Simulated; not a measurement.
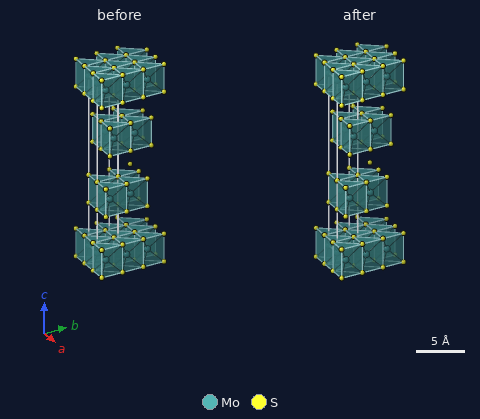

The structure of a crystal of MoS$_{2}$ (set up in R3m) (coarse preliminary run) before (left) and after (right) a relaxation, at one scale.

A polyhedral model of the conventional cell (3 times the calculation's cell), repeated 2 × 2 × 1 with one cell outlined, seen slightly off an axis. Lengths and directions refer to the drawn axes.

Method: DFT PBEsol, scalar-relativistic, plane waves, PAW. (plane-wave cutoff 420 eV; k-point mesh 6 × 6 × 6; occupations gaussian; smearing width 0.1 eV; no spin polarisation; cell and atoms relaxed; force threshold 0.05 eV/Å; at most 80 steps)

> Summarise the run.

The largest moves relative to the cell, 0.031 Å, are those of S atoms. Mo stays in place. The volume changes by +0.4 %, with a = b 3.163 → 3.143 Å (−0.6 %), c 18.370 → 18.681 Å (+1.7 %). Near-neighbour distances that change, for instance: Mo–S 2.365 → 2.392 Å. Among the angles between lasting bonds that change: S–Mo–S 78.9° → 81.3°. The space group stays R3m (No. 160). Over 2 accepted moves (4 points after the start) the energy falls by 17.9 meV per atom. Largest force component: 1 eV/Å at the start, 0.01 eV/Å at the end. Pressure: 4.24 GPa at the start and 0.02 GPa at the end. The line search rejected the trial step at point 1 of the run, counted from 0. At 1 point the geometry stayed and the basis and grid were re-selected for the new cell (energy shift of less than 0.05 meV per atom at most each time). The run took 4.8 s on 2 threads of Intel(R) Xeon(R) 6975P-C (Granite Rapids), with other jobs on the host, peak memory 0.39 GiB.
